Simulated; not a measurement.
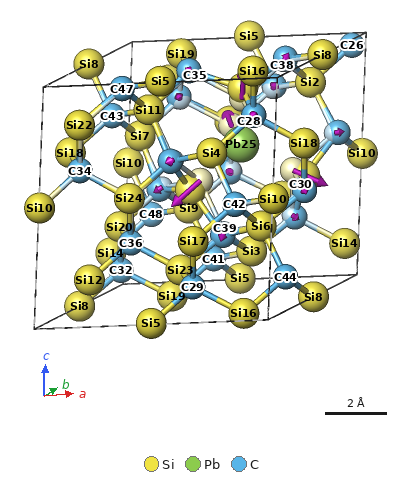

This is a relaxation of a defect cell of composition Si24PbC23. The starting structure is drawn faded, the final one solid; purple arrows show the displacements, 3 times their true length.

Style: ball-and-stick. Shown: the cell of the calculation (origin shifted), slightly off an axis.

Case: Pb on a C site (b), charge +0, atoms relaxed at the host's cell.

Computed with DFT PBE, scalar-relativistic, plane waves, PAW. Settings: plane-wave cutoff 420 eV; k-point mesh 2 × 2 × 2; occupations gaussian; smearing width 0.01 eV; mesh shifted by (0.5, 0.5, 0.5); no spin polarisation; atoms relaxed in a fixed cell; force threshold 0.025 eV/Å; at most 45 steps.

Question: What happened in the run?

Answer: The largest move is that of a Si atom, 0.45 Å along [−1 −1 −1]. Largest moves by element: Si 0.45 Å, C 0.12 Å, Pb 0.03 Å. The cell stays as it was. Some distances before and after: Si–Si 3.102 → 3.830 Å, Si–Si 3.092 → 3.769 Å, Pb–Si 1.893 → 2.329 Å, Si–Si 3.102 → 2.797 Å. Bond angles that change, for instance: Si–C–Si 109.4° → 96.9°, Si–C–Si 109.5° → 97.2°, Si–C–Si 109.5° → 99.0°. The energy falls by 14.784 eV per cell of the calculation in 6 geometry steps. The largest force component goes from 21 to 0.007 eV/Å.

Limits of the set-up: the periodic images lie only 8.0 Å apart, so the values are limited by the cell's size.

Timing: the PBE relaxation behind this (48 atoms in its input) needed 62 s of wall time on 4 threads of Arm Neoverse V1, with a peak memory of 1.1 GiB. Command: `dft run input.yaml --threads 4 --pin off --max-ram 6144MiB --backend cpu --events-out ev --progress --plain --runs-dir out`. The machine was shared, so the time is rough. The program was a development build.
